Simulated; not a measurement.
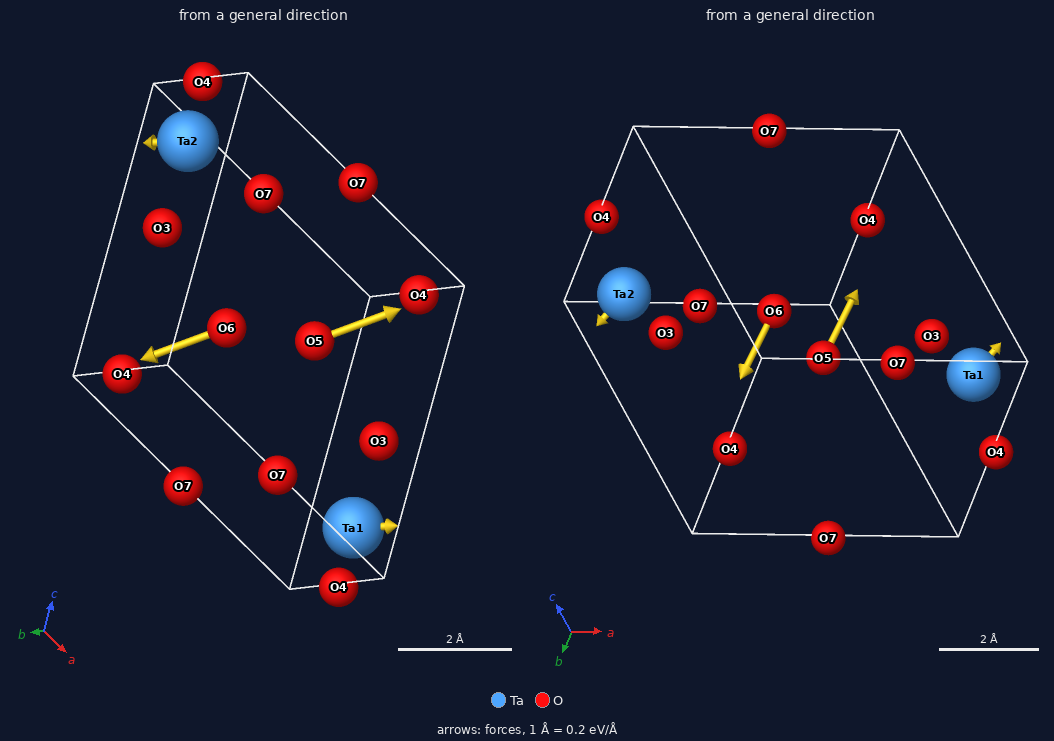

The image is a spheres-only drawing of a crystal, viewed from two general directions. The lines enclose the cell (the run's own, in a reduced setting); boundary atoms appear with their images. The arrows are the computed forces on the atoms.

System: Ta₂O₅. Theory: DFT, PBE0, plane waves, PAW. Numerical settings: a plane-wave cutoff of 420 eV, k-points about 0.37 Å⁻¹ apart, no spin polarisation.

### Would an optimiser stop at this geometry?

No. The atoms still feel forces of up to about 0.27 eV/Å, far above a usual threshold of 0.01 to 0.03 eV/Å.

### Identify the atom with the maximum force.

O5 and O6, about 0.27 eV/Å.

The model was built from a structure listed in the Materials Project. Earlier steps of the study may have refined or changed the cell and positions. It went into a calculation with the program.

Timing: the PBE0 single point behind this (7 atoms in its input) took 4.5 min of wall time on 4 threads of Intel Xeon at 2.5 GHz (Skylake/Cascade Lake), with a peak memory of 2.6 GiB. The host was shared with other jobs. The program was a development build.
